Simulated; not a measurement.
NbCr2

Input file:

```
crystal:
  lattice:
    - [0.0, 3.3499218265, 3.3499218265]
    - [3.3499218265, 0.0, 3.3499218265]
    - [3.3499218265, 3.3499218265, 0.0]
  atoms:
    - { symbol: Nb, position: [0.5, 0.5, 0.5] }
    - { symbol: Nb, position: [0.75, 0.75, 0.75] }
    - { symbol: Cr, position: [0.125, 0.125, 0.125] }
    - { symbol: Cr, position: [0.625, 0.125, 0.125] }
    - { symbol: Cr, position: [0.125, 0.125, 0.625] }
    - { symbol: Cr, position: [0.125, 0.625, 0.125] }
basis:
  ecutwfc: 500
kpoints:
  mp_grid: { grid: [10, 10, 10] }
hamiltonian:
  xc: r2scan
scf:
  occupations: { method: gaussian, width: 0.1 }
output:
  forces: true
  stress: true
  eigenvalues: true
  write_density: true
  write_potential: true
  elf: true
  volumetric_format: npy
```

Command:

```sh
dft run input.yaml --threads 1 --pin off --max-ram 2560MiB --backend cpu --events-out ev --progress --plain --runs-dir out
```

Below, planes, directions and counts refer to the conventional cell (a = 6.70 Å, b = 6.70 Å, c = 6.70 Å, α = 90.00°, β = 90.00°, γ = 90.00°).

Space group Fd-3m; changed on purpose from its base cell (volume × 0.91); computed pressure about 28 GPa in this cell; computed without spin polarisation.

All numbers below come from DFT r2SCAN, scalar-relativistic, plane waves, PAW.

Q: What will maps of the valence pseudo-density and electron localisation function show?

A: Cr–Cr (2.37 Å): ρ at the midpoint is about 0.44 e/Å³; the ELF is about 0.25 at the midpoint: no shared electron pair shows on this line.
Nb–Cr (2.78 Å): ρ is about 0.3 e/Å³ halfway; the ELF is about 0.25 at the midpoint (no shared electron pair shows on this line).
Nb–Nb (2.90 Å): ρ is about 0.25 e/Å³ halfway; the ELF is about 0.20 at the midpoint: no shared electron pair shows on this line.

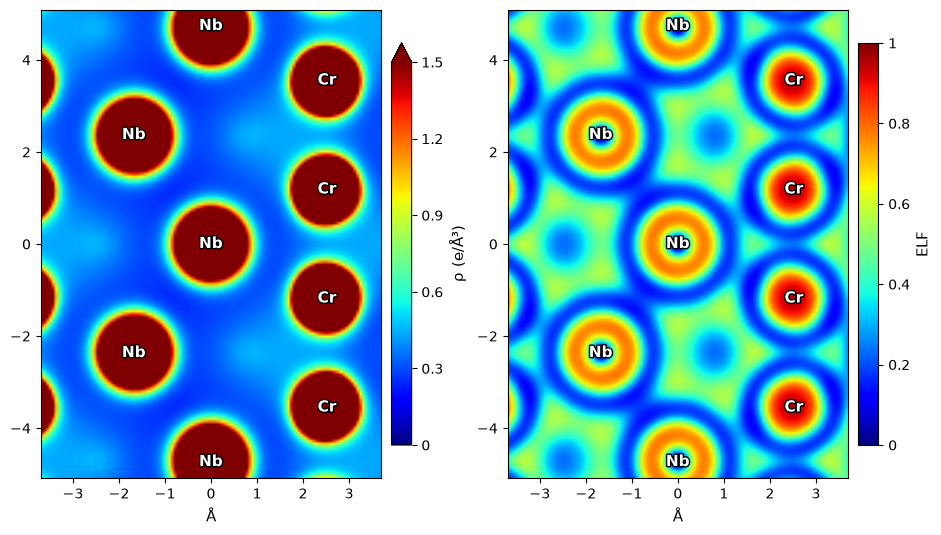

Computed valence pseudo-density and electron localisation function on the (101) plane of the conventional cell, in this order. 

The r2SCAN single point behind this (6 atoms in its input) needed 36 s (wall time) on one thread of Arm Neoverse V1, with a peak memory of 0.65 GiB. The host was shared with other jobs. The program was a development build.
